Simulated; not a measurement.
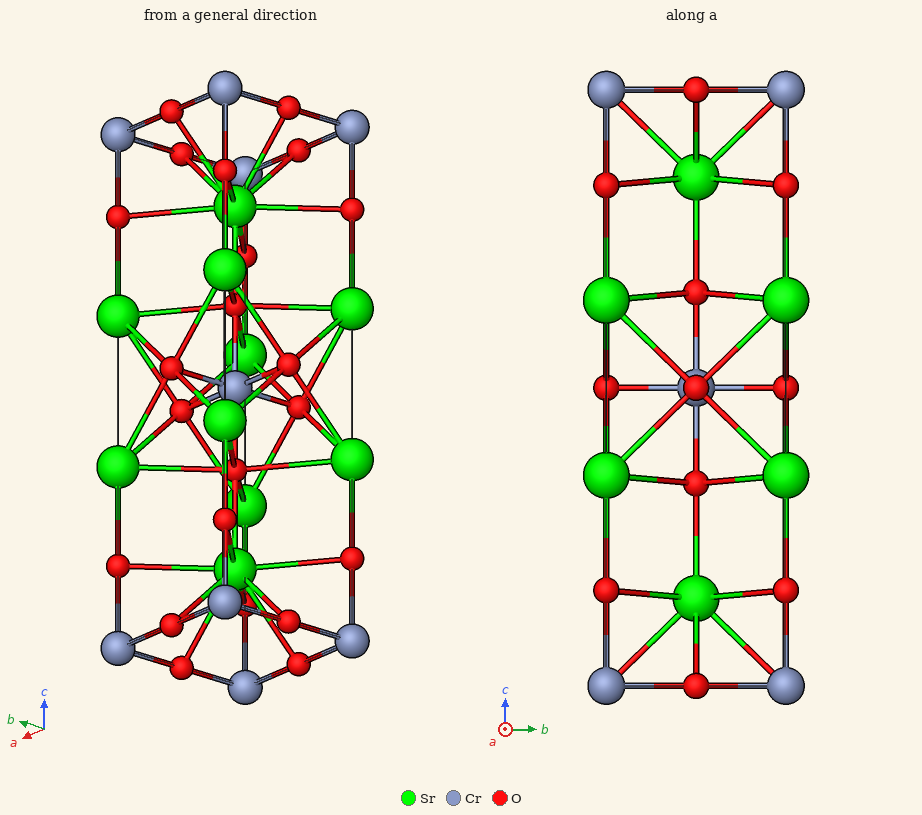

A ball-and-stick rendering, viewed from a general direction and along the a axis. Thin lines show the conventional unit cell, with boundary atoms drawn in all their periodic places.

**What is the chemical formula?**

Sr₂CrO₄. The cell holds 4 Sr, 2 Cr, 8 O, counting shared atoms by their share.

**Give the crystal system and centring.**

Body-centred tetragonal.

**Which space group does it belong to?**

I4/mmm (No. 139), with Sr on 4e, Cr on 2a, O on 4e and O on 4c.

**What is the name of this structure type?**

K₂NiF₄ type.

**To which atoms is each Cr bonded?**

Six O in a distorted octahedral arrangement.

**Give the coordination environment of Sr.**

Nine O.

The cell started as a structure listed in the Materials Project. It was relaxed at fixed volume with the program, DFT PBEsol, scalar-relativistic, plane waves, PAW.

At this level of theory the run's own cell isn't at rest (compressed, at 25 GPa), so its distances can differ from those at equilibrium, the more so the softer the solid.

The PBEsol fixed-volume relaxation behind this (7 atoms in its input) took 1.7 min on 2 threads of AMD EPYC 9R45 (Zen 5), with a peak memory of 1.2 GiB. The command was `dft run input.yaml --threads 2 --pin off --max-ram 5120MiB --backend cpu --events-out ev --progress --plain --runs-dir out`. The host was shared, and the program was a development build.
